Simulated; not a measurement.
Start from this file.

```cif
data_structure
_symmetry_space_group_name_H-M 'P 1'
_symmetry_Int_Tables_number 1
_cell_length_a 3.5567
_cell_length_b 3.5567
_cell_length_c 15.3316
_cell_angle_alpha 90.000
_cell_angle_beta 90.000
_cell_angle_gamma 120.000
_cell_volume 167.96
loop_
_atom_site_label
_atom_site_type_symbol
_atom_site_fract_x
_atom_site_fract_y
_atom_site_fract_z
_atom_site_occupancy
Te1 Te 0.33333 0.66667 0.63207 1
Te2 Te 0.66667 0.33333 0.13207 1
Te3 Te 0.66667 0.33333 0.36793 1
Te4 Te 0.33333 0.66667 0.86793 1
Mo1 Mo 0.33333 0.66667 0.25000 1
Mo2 Mo 0.66667 0.33333 0.75000 1
```

Question: Describe what this structure looks like.

Answer: The solid is Te$_{2}$Mo. The space group is P6_3/mmc (No. 194); the lattice is primitive hexagonal. Prototype: 2H molybdenite (MoS₂) type. One cell contains 4 Te, 2 Mo, 6 atoms in all. About every Te there are three Mo in a trigonal pyramidal arrangement at 2.74 Å. Mo is linked to six Te in a trigonal prismatic arrangement at 2.74 Å. The contacts within bonding distance build Te2Mo layers parallel to (001).

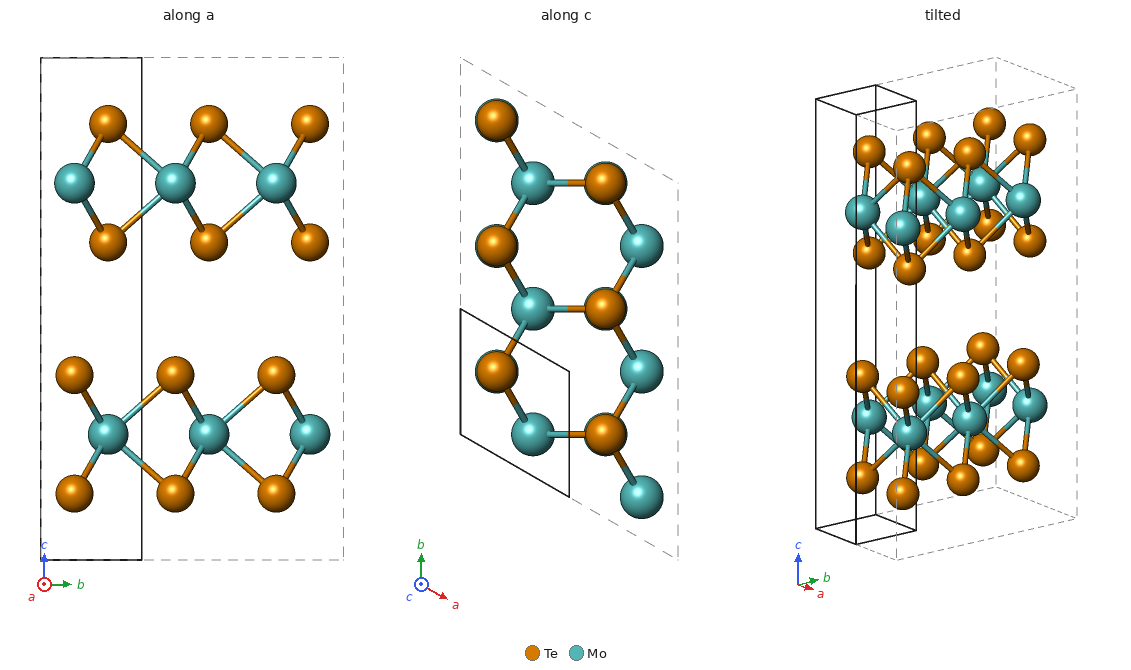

Structure drawing (ball-and-stick), viewed along the a axis, along the c axis and slightly off an axis. The structure is repeated 2×3×1 times; solid lines mark one conventional unit cell. Colours: tellurium orange, molybdenum teal.

The model was built from a structure listed in the Materials Project. The geometry is the end of a relaxation with DFT PBE, scalar-relativistic, plane waves, PAW.

Run time: the PBE cell relaxation behind this (6 atoms in its input) took 64 s (wall time) on 4 threads of Intel Xeon at 2.7 GHz, with a peak memory of 0.73 GiB. Launch command: `dft run input.yaml --threads 4 --pin off --max-ram 8192MiB --backend cpu --events-out ev --progress --plain --runs-dir out`. The host was shared with other jobs. The program was a development build.
